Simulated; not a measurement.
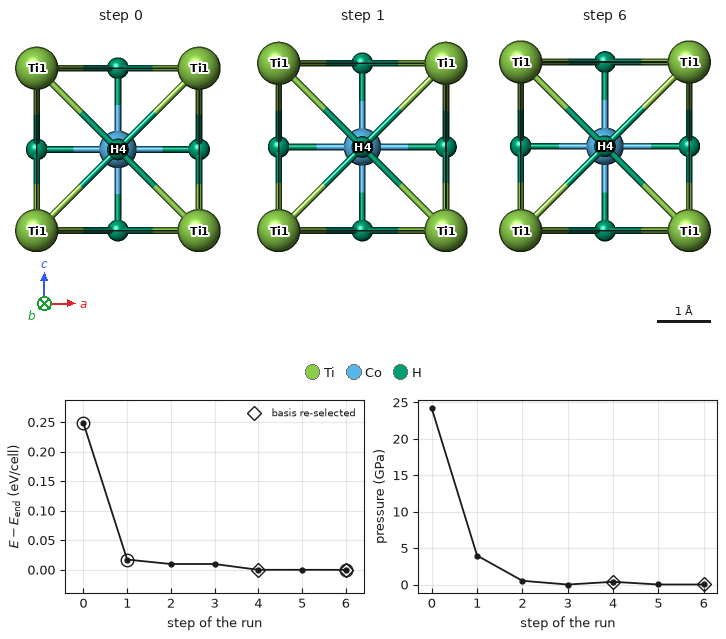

Frames of a relaxation of crystalline TiCoH3 (set up in Pm-3m) (coarse preliminary run), marked on the history of the run. Style: ball-and-stick. Shown: the cell of the calculation, along the b axis.

Case: 3 H put on empty site 1 of 1 host cells, relaxed.

Computed with an electronic-structure code, DFT PBE, scalar-relativistic, plane waves, PAW. Settings: plane-wave cutoff 420 eV; k-point mesh 6 × 6 × 6; occupations gaussian; smearing width 0.1 eV; no spin polarisation; cell and atoms relaxed; force threshold 0.0325 eV/Å; at most 70 steps.

Question: What happens along the run?

Answer: No atom moves by more than 0.005 Å relative to the cell. The drawn cell changes as follows: a = b = c 3.120 → 3.239 Å (+3.8 %); the volume changes by +11.9 %. Some distances before and after: Ti–Ti 3.120 → 3.239 Å, Co–Ti 2.702 → 2.805 Å, H–Ti 2.206 → 2.290 Å, Co–H 1.560 → 1.620 Å. The space group stays Pm-3m (No. 221). Over 4 accepted moves (6 points after the start) the energy falls by 0.248 eV per cell of the calculation. All forces vanish by symmetry, so only the cell relaxes. The pressure goes from 24.19 to 0.02 GPa. The SCF was repeated twice at an unchanged geometry on a basis and grid sized afresh for the cell, which shifted the energy by 9.8 meV per cell of the calculation at most. The run took 4.4 s on 2 threads of Arm Neoverse V2, on a shared host, peak memory 0.31 GiB. Energy changes below include the shifts from bases selected anew. From step 0 to 1: volume +9.3 %, energy −0.231 eV per cell of the calculation. From step 1 to 6: volume +2.4 %, energy −17.4 meV per cell of the calculation.

| step | E − E(0), meV/atom | pressure, GPa | volume, Å³/atom | note |
| --- | --- | --- | --- | --- |
| 0 | 0.00 | 24.19 | 6.074 |  |
| 1 | -46.21 | 3.99 | 6.639 |  |
| 2 | -47.72 | 0.53 | 6.764 |  |
| 3 | -47.72 | 0.01 | 6.783 |  |
| 4 | -49.69 | 0.39 | 6.783 | same geometry, new basis |
| 5 | -49.68 | 0.02 | 6.798 |  |
| 6 | -49.70 | 0.02 | 6.798 | same geometry, new basis |
